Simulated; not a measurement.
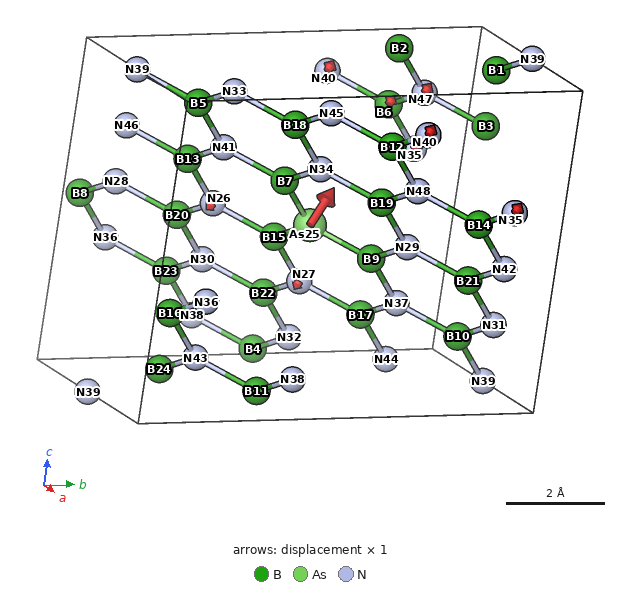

This is a relaxation of a defect cell of composition B₂₄AsN₂₃. The starting structure is drawn; red arrows show the displacements, at their true length.

The picture is a ball-and-stick view of the cell of the calculation (origin shifted), seen slightly off an axis.

Case: As on a N site (a), charge +0, atoms relaxed at the host's cell.

Theory: DFT PBE+D3(BJ), scalar-relativistic, plane waves, PAW. (plane-wave cutoff 420 eV; k-point mesh 2 × 2 × 2; occupations gaussian; smearing width 0.01 eV; no spin polarisation; atoms relaxed in a fixed cell; force threshold 0.025 eV/Å; at most 45 steps)

Question: Atoms of which element are displaced furthest, and by how much?

Answer: Arsenic: up to 1.06 Å, against 0.29 Å for nitrogen.

Question: Describe the change and its energy.

Answer: The energy falls by 13.012 eV per cell of the calculation in 10 geometry steps. The largest force component goes from 27 to 0.021 eV/Å. As25 moves most: 1.06 Å along [−3 2 2]. Largest moves by element: As 1.06 Å, N 0.29 Å, B 0.26 Å. The cell stays as it was. Among the contacts that change: B6–As25 3.292 → 2.492 Å, B15–As25 1.447 → 1.916 Å, B7–As25 1.447 → 1.908 Å, As25–N29 2.506 → 2.858 Å. Bond angles that change, for instance: B7–As25–B9 120.0° → 94.1°, B7–As25–B15 120.0° → 94.7°, N29–B9–N37 120.0° → 126.9°.

Limits of the set-up: the periodic images lie only 7.9 Å apart, so the values are limited by the cell's size.

Run time: the PBE+D3(BJ) relaxation behind this (48 atoms in its input) took 90 s (wall time) on 4 threads of Arm Neoverse V2, with a peak memory of 1.7 GiB. Command: `dft run input.yaml --threads 4 --pin off --max-ram 10240MiB --backend cpu --events-out ev --progress --plain --runs-dir out`. The machine was shared, and the program was a development build.
